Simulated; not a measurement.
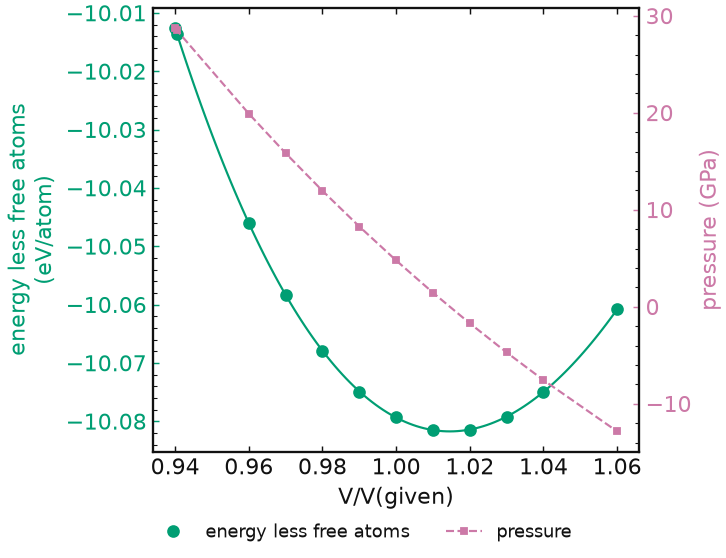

Plotted: energy less free atoms and pressure against V/V(given) for TaC, space group Fm-3m (No. 225).

Cell as given: a = 3.149 Å, b = 3.149 Å, c = 3.149 Å, α = 60.00°, β = 60.00°, γ = 60.00°; 2 atoms.

Computed with an electronic-structure code: periodic Kohn-Sham DFT of a crystal at fixed atoms, scaled to the stated factor times the given cell; pressure positive in compression, energy less spherical unpolarised free atoms. Level: PBE.

```json
{"setting": "method", "value": "all-electron LAPW"}
{"setting": "relativity", "value": "scalar"}
{"setting": "k mesh", "value": "13×13×13"}
{"setting": "occupations", "value": "Fermi–Dirac"}
{"setting": "smearing width", "value": "0.08 eV"}
{"setting": "basis error target", "value": "0.25 (meV/atom)"}
{"setting": "nucleus", "value": "Gaussian"}
```

V(given) is 11.04 Å³/atom.

Give the values behind the plot as a table.

```json
{"V/V(given)": "0.9400", "energy less free atoms (eV/atom)": "-10.0126", "pressure (GPa)": "28.7"}
{"V/V(given)": "0.9405", "energy less free atoms (eV/atom)": "-10.0136", "pressure (GPa)": "28.5"}
{"V/V(given)": "0.9600", "energy less free atoms (eV/atom)": "-10.0460", "pressure (GPa)": "19.9"}
{"V/V(given)": "0.9700", "energy less free atoms (eV/atom)": "-10.0583", "pressure (GPa)": "15.8"}
{"V/V(given)": "0.9800", "energy less free atoms (eV/atom)": "-10.0679", "pressure (GPa)": "12.0"}
{"V/V(given)": "0.9900", "energy less free atoms (eV/atom)": "-10.0749", "pressure (GPa)": "8.3"}
{"V/V(given)": "1.0000", "energy less free atoms (eV/atom)": "-10.0793", "pressure (GPa)": "4.8"}
{"V/V(given)": "1.0100", "energy less free atoms (eV/atom)": "-10.0815", "pressure (GPa)": "1.5"}
{"V/V(given)": "1.0200", "energy less free atoms (eV/atom)": "-10.0814", "pressure (GPa)": "-1.7"}
{"V/V(given)": "1.0300", "energy less free atoms (eV/atom)": "-10.0792", "pressure (GPa)": "-4.7"}
{"V/V(given)": "1.0400", "energy less free atoms (eV/atom)": "-10.0749", "pressure (GPa)": "-7.6"}
{"V/V(given)": "1.0600", "energy less free atoms (eV/atom)": "-10.0608", "pressure (GPa)": "-12.9"}
```

Keep in mind: no spin-orbit coupling on heavy atoms.

Run times: 12 timed runs behind this (inputs of 2 atoms) needed 28 to 39 s of wall time each (median 32 s), on one thread of Arm Neoverse V2. Launch command: `dft run input.yaml --threads 1 --pin off --max-ram 3072MiB --backend cpu --events-out ev --progress --plain --runs-dir out`. The hosts were shared with other jobs. The program was a development build.
